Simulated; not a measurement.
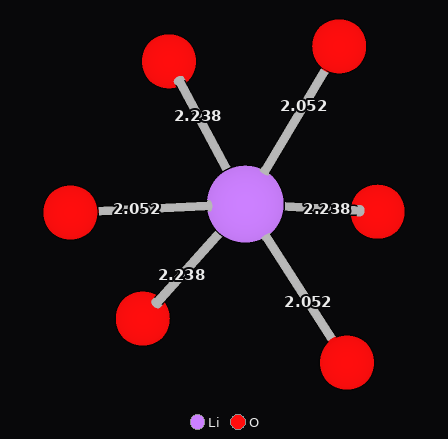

The surroundings of site Li1 (at 0.667, 0.333, 0.037) in LiNbO3 in space group R3c, with bond lengths in Å.

Source of the atomic positions: coordinates from a relaxation with DFT, PAW plane waves, pbesol.

```xyz
30
Lattice="5.1349 0.0000 0.0000 -2.5674 4.4470 0.0000 0.0000 0.0000 13.8251" Properties=species:S:1:pos:R:3 pbc="T T T"
Li    2.5674    1.4823    0.5146
Li    0.0000    0.0000    2.8187
Nb    2.5674    1.4823    4.4181
Nb    0.0000    2.9646    2.1140
O     1.5643    2.8044    3.5299
O    -0.9209    1.6900    3.5299
O    -0.6434    4.3995    3.5299
O     1.0032    4.2867    1.2257
O    -1.6465    3.1723    1.2257
O     0.6434    1.4348    1.2257
Li    0.0000    2.9646    5.1229
Li    2.5674    1.4823    7.4271
Nb    0.0000    2.9646    9.0265
Nb    0.0000    0.0000    6.7223
O    -1.0032    4.2867    8.1382
O     1.6465    3.1723    8.1382
O    -0.6434    1.4348    8.1382
O     1.0032    1.3221    5.8341
O     3.4884    0.2077    5.8341
O     3.2108    2.9172    5.8341
Li    0.0000    0.0000    9.7313
Li    0.0000    2.9646   12.0355
Nb    0.0000    0.0000   13.6349
Nb    2.5674    1.4823   11.3307
O     4.1317    1.3221   12.7466
O     1.6465    0.2077   12.7466
O     1.9241    2.9172   12.7466
O    -1.5643    2.8044   10.4424
O     0.9209    1.6900   10.4424
O     0.6434    4.3995   10.4424
```

Bond valence s = exp((R0 − d)/b), R0 fitted to published crystal structures with b = 0.37 Å; R0 in Å: Li+–O 1.449.

Calculate the bond-valence sum of Li1 from the bonds drawn.

Answer. 3 × 0.196 + 3 × 0.119 = 0.94 v.u., against a formal valence of 1: a close match.

Further R0 (Å): Nb5+–O 1.908.

And over the whole structure?

Answer.
```tsv
site	x, y, z	formal valence	bond-valence sum	difference
Li1	0.667, 0.333, 0.037	+1	0.99	-0.01
Nb1	0.667, 0.333, 0.320	+5	5.01	0.01
O1	0.620, 0.631, 0.255	−2	2.00	0.00
```

These sums include all anions within 5 Å. The global instability index (root mean square of the differences over all atoms) is 0.01 v.u.: little strain.

Timing: the run behind this (10 atoms in its input) took 79 s of wall time on 2 threads of Intel Xeon Platinum 8488C (Sapphire Rapids), with a peak memory of 0.44 GiB. Command: `dft run input.yaml --threads 2 --pin off --max-ram 2560MiB --backend cpu --events-out ev --progress --plain --runs-dir out`. The host was shared, so the time is rough. The program was a development build.
